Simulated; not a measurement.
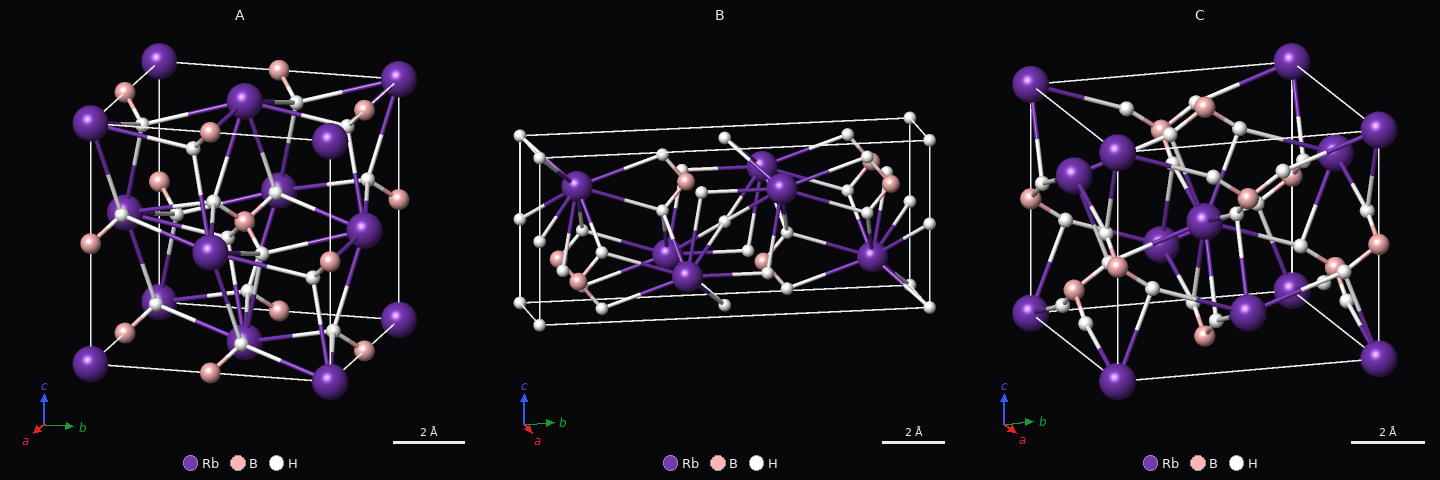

Three structures of RbBH$_{4}$, each relaxed to rest (conventional cells in solid outline, small ones repeated, each panel with its own scale). Method: DFT PBE, scalar-relativistic, plane waves, PAW, without spin polarisation.

What are the structures shown?

A: 24 atoms a cell on a face-centred cubic lattice, F-43m; B: 24 atoms a cell on a base-centred orthorhombic lattice, Cmcm; C: 24 atoms a cell on a body-centred tetragonal lattice, I4_1/amd.

Which of these is lowest in energy, and how far above it do the others lie?

A, then C (+81 meV/atom) and B (+611 meV/atom), energies at zero smearing.

Collect the results in a table.

| panel | structure | E − E(lowest) (meV/atom) | volume (Å³/atom) | gap (eV) |
| --- | --- | --- | --- | --- |
| A | F-43m | 0 | 14.5 | 6.11 |
| C | I4_1/amd | 81 | 15.9 | 4.91 |
| B | Cmcm | 611 | 10.0 | metal |

Some of these may be structure types tried for this composition rather than known phases, and the most stable form need not be among them. Gaps are taken on the k-mesh or band path of each run.

Timing: 3 timed runs behind this (PBE cell relaxation; inputs of 6 to 12 atoms) needed 2.3 s to 3 min of wall time each, on 1 to 2 threads of Arm Neoverse V2 or Intel Xeon Platinum 8375C (Ice Lake). The hosts were shared with other jobs. The program was a development build.
